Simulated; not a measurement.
A series of calculations on Bi₂Se₃

**1. Scan**

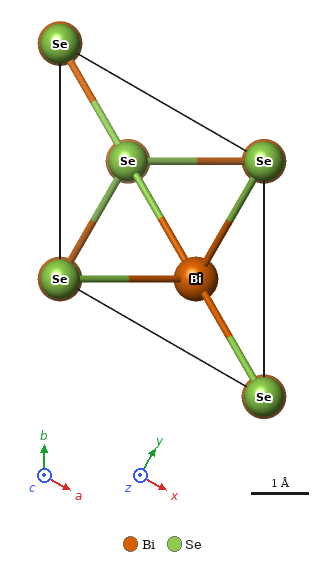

Energy scan for crystalline Bi2Se3 (R-3m), in which the cell is strained equally along x and y and separately along z, with the atoms kept at their fractional coordinates. x, y and z are the Cartesian axes of the input. The picture shows the reference cell. A ball-and-stick model of the conventional cell (3 times the calculation's cell), seen along the c axis. Lengths and directions refer to the drawn axes.

The calculation used DFT PBE, scalar-relativistic, plane waves, PAW. Set-up: plane-wave cutoff 420 eV; k-point mesh 6 × 6 × 6; occupations gaussian; smearing width 0.05 eV; no spin polarisation. Energies (free energies at the smearing named) are counted from the relaxed crystal.

```
CELL_PARAMETERS angstrom
2.09366 1.20877 10.43403
-2.09366 1.20877 10.43403
0.00000 -2.41755 10.43403
ATOMIC_POSITIONS crystal
Bi 0.39559 0.39559 0.39559
Bi 0.60441 0.60441 0.60441
Se 0.00000 0.00000 0.00000
Se 0.22103 0.22103 0.22103
Se 0.77897 0.77897 0.77897
```

**Give the energy at each point on a grid with rows −0.050, −0.025, 0.000, 0.025, 0.050 and columns −0.050, −0.025, 0.000, 0.025, 0.050 (strain along x and y; strain along z).**

Rows: strain along x and y; columns: strain along z; values in meV/atom.

```csv
,−0.050,−0.025,0.000,0.025,0.050
−0.050,137.9,96.4,67.2,49.6,43.0
−0.025,58.1,31.5,15.8,10.2,14.2
0.000,18.6,4.6,0.0,4.4,17.1
0.025,12.9,9.3,14.0,26.5,46.4
0.050,35.5,40.6,52.9,72.0,97.5
```

In pairs of (strain along x and y; strain along z): the lowest computed point lies at (0.000, 0.000) (0.0 meV/atom), the highest at (−0.050, −0.050) (137.9 meV/atom). The valley is tilted: raising the in-plane strain is made harder by raising the strain along z (cross term 0.59 of the geometric mean of the two curvatures). Over the ranges scanned the energy rises more along the first axis, the in-plane strain. The pressure runs from −5.5 GPa at (0.050, 0.050) to 11.2 GPa at (−0.050, −0.050).

**2. Scan**

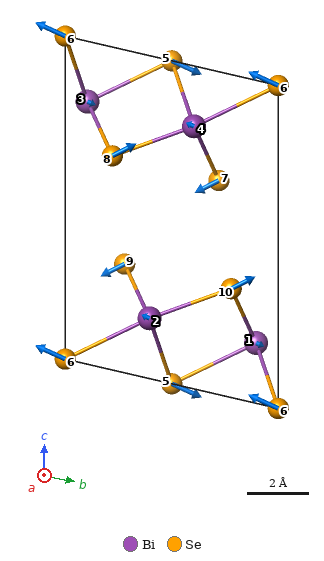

Solid Bi2Se3 (R-3m): a normal mode of wave vector (0, 1/2, 1/2) of the primitive cell, folded into a doubled cell, is frozen in with the cell fixed, the amplitude being the largest displacement of an atom. The picture shows the reference cell. The blue arrows give the direction of positive displacement. The picture is a ball-and-stick view of the cell of the calculation, seen along the a axis.

Method: DFT PBE, scalar-relativistic, plane waves, PAW. (plane-wave cutoff 420 eV; k-point mesh 8 × 4 × 4; occupations gaussian; smearing width 0.05 eV; no spin polarisation). Energies (free energies at the smearing named) are counted from the relaxed crystal.

Input file:
```yaml
crystal:
  lattice:
    - [-2.0936564891, 3.6263194127, 0.0]
    - [-6.2809694673, -3.6263194127, 0.0]
    - [2.0936564891, 1.2087731376, 10.4340296434]
  atoms:
    - { symbol: Bi, position: [0.5, 0.8955941725, 0.1867825175] }
    - { symbol: Bi, position: [1.0, 0.3955941725, 0.1867825175] }
    - { symbol: Bi, position: [0.5, 0.1044058275, 0.8132174825] }
    - { symbol: Bi, position: [1.0, 0.6044058275, 0.8132174825] }
    - { symbol: Se, position: [0.5, 0.5, 0.0] }
    - { symbol: Se, position: [0.0, 0.0, 0.0] }
    - { symbol: Se, position: [0.5, 0.7210304535, 0.6630913606] }
    - { symbol: Se, position: [1.0, 0.2210304535, 0.6630913606] }
    - { symbol: Se, position: [0.5, 0.2789695465, 0.3369086394] }
    - { symbol: Se, position: [0.0, 0.7789695465, 0.3369086394] }
basis:
  ecutwfc: 420
kpoints:
  mp_grid: { grid: [8, 4, 4] }
hamiltonian:
  xc: pbe
scf:
  occupations: { method: gaussian, width: 0.05 }
output:
  forces: true
  stress: true
  eigenvalues: true
  write_density: true
  write_potential: true
  elf: true
  volumetric_format: npy
```

Command:
```bash
dft run input.yaml --threads 2 --pin off --max-ram 5120MiB --backend cpu --events-out ev --progress --plain --runs-dir out
```

Predict the energy profile (the amplitude: −0.120, −0.090, −0.060, −0.030, 0.000, 0.015, 0.030, 0.045, 0.060, 0.075, 0.090, 0.105, 0.120 Å).

Answer.
```tsv
largest displacement (Å)	E − E(ref) (meV/cell)
−0.120	218.3
−0.090	122.5
−0.060	54.3
−0.030	13.6
0.000	0.0
0.015	3.4
0.030	13.6
0.045	30.5
0.060	54.3
0.075	85.0
0.090	122.5
0.105	166.9
0.120	218.3
```

Points that are alike by symmetry were computed once.

The harmonic wavenumber of the mode is 138 cm⁻¹, a stable vibration. The lowest computed point lies at the amplitude 0.00 Å (0.0 meV/cell). The end points stand at 218.3 meV/cell (−0.12 Å) and 218.3 meV/cell (0.12 Å). The well is symmetric. At the highest point the shortest interatomic distance is 2.76 Å, against 2.88 Å in the reference. The distortion takes the space group from R-3m to P2_1/m.

As a plot (hollow markers are points alike by symmetry):

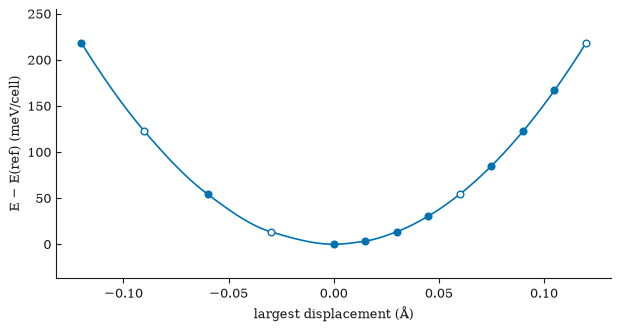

Limits of the set-up: layers or molecules are held without a dispersion correction, so any spacing between them is unreliable.

**3. One mode**

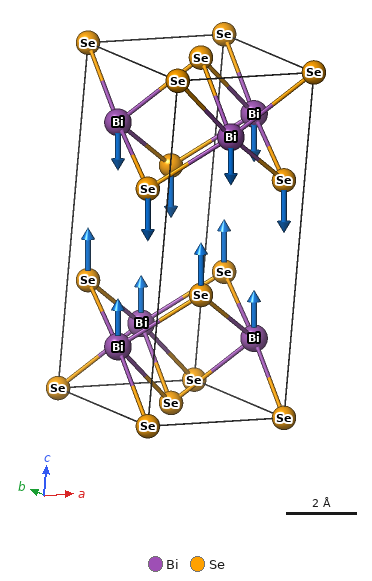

One vibrational mode of a crystal of Bi₂Se₃ at the zone centre of a doubled cell. Displacements are drawn as blue arrows; their common scale and sign are arbitrary. Style: ball-and-stick. Shown: the cell of the calculation, slightly off an axis.

Theory: DFT PBE, scalar-relativistic, plane waves, PAW.

The input:
```yaml
crystal:
  lattice:
    - [-2.0936564891, 3.6263194127, 0.0]
    - [-6.2809694673, -3.6263194127, 0.0]
    - [2.0936564891, 1.2087731376, 10.4340296434]
  atoms:
    - { symbol: Bi, position: [0.5, 0.8955941725, 0.1867825175] }
    - { symbol: Bi, position: [1.0, 0.3955941725, 0.1867825175] }
    - { symbol: Bi, position: [0.5, 0.1044058275, 0.8132174825] }
    - { symbol: Bi, position: [1.0, 0.6044058275, 0.8132174825] }
    - { symbol: Se, position: [0.5, 0.5, 0.0] }
    - { symbol: Se, position: [0.0, 0.0, 0.0] }
    - { symbol: Se, position: [0.5, 0.7210304535, 0.6630913606] }
    - { symbol: Se, position: [1.0, 0.2210304535, 0.6630913606] }
    - { symbol: Se, position: [0.5, 0.2789695465, 0.3369086394] }
    - { symbol: Se, position: [0.0, 0.7789695465, 0.3369086394] }
basis:
  ecutwfc: 420
kpoints:
  mp_grid: { grid: [8, 4, 4] }
hamiltonian:
  xc: pbe
scf:
  occupations: { method: gaussian, width: 0.05 }
output:
  eigenvalues: true
phonons:
  method: fd
  supercell: [1, 1, 1]
  amplitude: 0.02
  eigenvectors: true
  dielectric: false
```

Command:
```bash
dft run input.yaml --threads 2 --pin off --max-ram 5120MiB --backend cpu --events-out ev --progress --plain --runs-dir out
```

Frequencies are those without the non-analytic (LO–TO) term.

### What mode is this, and where does it lie in the spectrum?

This is a non-degenerate mode at 65 cm⁻¹, level 6 of 23, counted from below (the three translations aside). The Se (3a) atoms stay at rest; all motion is along [0 1 3] of the drawn cell; atoms of one kind move against one another, with no net shift of any sublattice; the kinetic energy is shared as Bi 67 %, Se 33 %. It repeats in both halves of the doubled cell: it is a zone-centre mode of the crystal.

Limits of the set-up: layers or molecules are held without a dispersion correction, so any spacing between them is unreliable.

Time and hardware: 34 of the runs behind this (PBE single point; inputs of 5 to 10 atoms) took 3 to 53 s of wall time each (median 4 s), on 2 threads of Arm Neoverse V2 or Intel Xeon 6975P-C (Granite Rapids). The hosts were shared with other jobs. The program was a development build.
